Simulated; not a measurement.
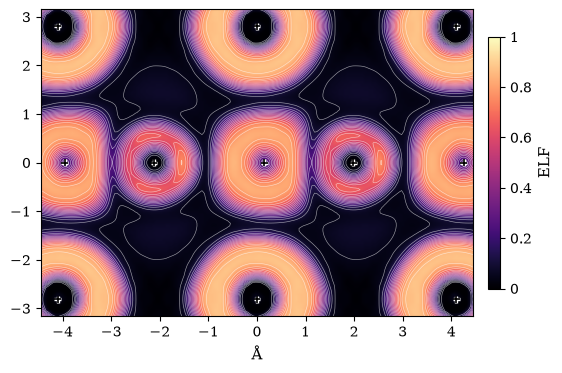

The electron localisation function on a plane through atoms (crosses mark nuclei in the plane).

Theory: DFT PBE, scalar-relativistic, plane waves, PAW.

Candidates:
A. Cu, a = 2.63 Å, b = 2.63 Å, c = 3.45 Å, α = 90.00°, β = 90.00°, γ = 90.00°. Space group I4/mmm; changed on purpose from its base cell (strain +0.025 along x and y, -0.050 along z, atoms carried along); computed without spin polarisation.
B. BaTiO3, a = 3.97 Å, b = 3.97 Å, c = 4.10 Å, α = 90.00°, β = 90.00°, γ = 90.00°. Space group P4mm; changed on purpose from its base cell (volume × 0.97, shape and atoms relaxed); computed pressure about 3 GPa in this cell; computed without spin polarisation.
C. HfO2, a = 3.60 Å, b = 5.26 Å, c = 3.60 Å, α = 90.00°, β = 90.00°, γ = 90.00°. Space group Pmn2₁; a cell that goes back to a database of computed crystals (as listed there, or changed since), not necessarily the ambient phase; not relaxed (largest force 0.6 eV/Å).

**Which candidate gave the map?**

Candidate B: BaTiO3 on the (11̄0) plane of the conventional cell, which holds Ba, Ti and O. Ti–O (1.83 Å): the ELF peaks at about 0.80 in the valence shell of O, 0.5 Å from its nucleus, and is about 0.25 at the midpoint; no shared electron pair shows on this line. Ba–O (2.81 Å): the ELF is about 0.15 at the midpoint (a closed-shell, largely ionic contact).

Wall time of the runs: PBE single point (2 runs), 9 to 9.8 s each on 2 threads of Arm Neoverse V2; PBE fixed-volume relaxation (5 atoms), 1.7 min on one thread of Intel Xeon Platinum 8259CL (Skylake/Cascade Lake). Each time covers all that its run computed. The hosts were shared with other jobs. The program was a development build.
